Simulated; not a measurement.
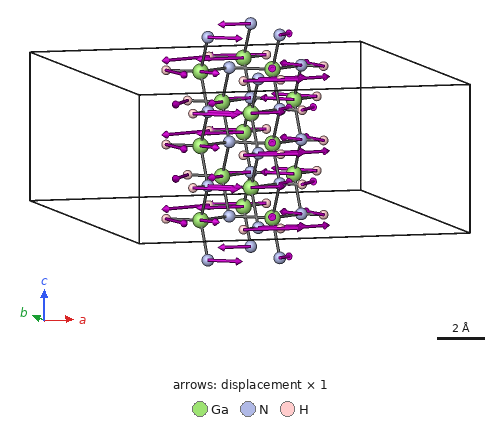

A relaxation of a wire of composition Ga$_{3}$H$_{5}$N$_{3}$. The starting structure is drawn; purple arrows show the displacements (the part carried along by the change of the cell is left out), at their true length.

The picture is a ball-and-stick view of the 2 repeat of the cell, with the vacuum cut short, seen slightly off an axis.

Case: wire along [1 1 0], 12 atoms a period, capped with H.

Level of theory: DFT PBE, scalar-relativistic, plane waves, PAW. Set-up: plane-wave cutoff 420 eV; k-point mesh 1 × 1 × 10; occupations gaussian; smearing width 0.05 eV; no spin polarisation; cell relaxed at fixed a, b, alpha, beta, gamma; force threshold 0.02 eV/Å; at most 45 steps.

### What did the optimiser do to the structure, and how much energy did it gain?

The largest moves relative to the centre of the atoms, 2.67 Å, are those of H atoms. By element the largest moves are H 2.67 Å, N 2.23 Å, Ga 2.15 Å. Along the periodic axis the drawn cell goes c 6.433 → 6.512 Å (+1.2 %). Near-neighbour distances that change, for instance: Ga–N 1.970 → 2.070 Å, Ga–N 1.970 → 1.895 Å, Ga–N 1.970 → 2.031 Å, Ga–H 1.570 → 1.554 Å. Among the angles between lasting bonds that change: N–Ga–H 109.5° → 126.0°, N–Ga–H 109.5° → 125.0°, H–Ga–H 109.5° → 123.9°. The energy falls by 0.992 eV per cell of the calculation in 34 accepted moves (37 points after the start). The largest force component goes from 2.4 to 0.014 eV/Å. The line search rejected the trial steps at points 5, 17 of the run, counted from 0. At 1 point the geometry stayed and the basis and grid were re-selected for the new cell (energy shift of 8.6 meV per cell of the calculation at most each time). The run took 7.9 min on 4 threads of Intel(R) Xeon(R) Platinum 8488C (Sapphire Rapids), on a shared host, peak memory 2.2 GiB.
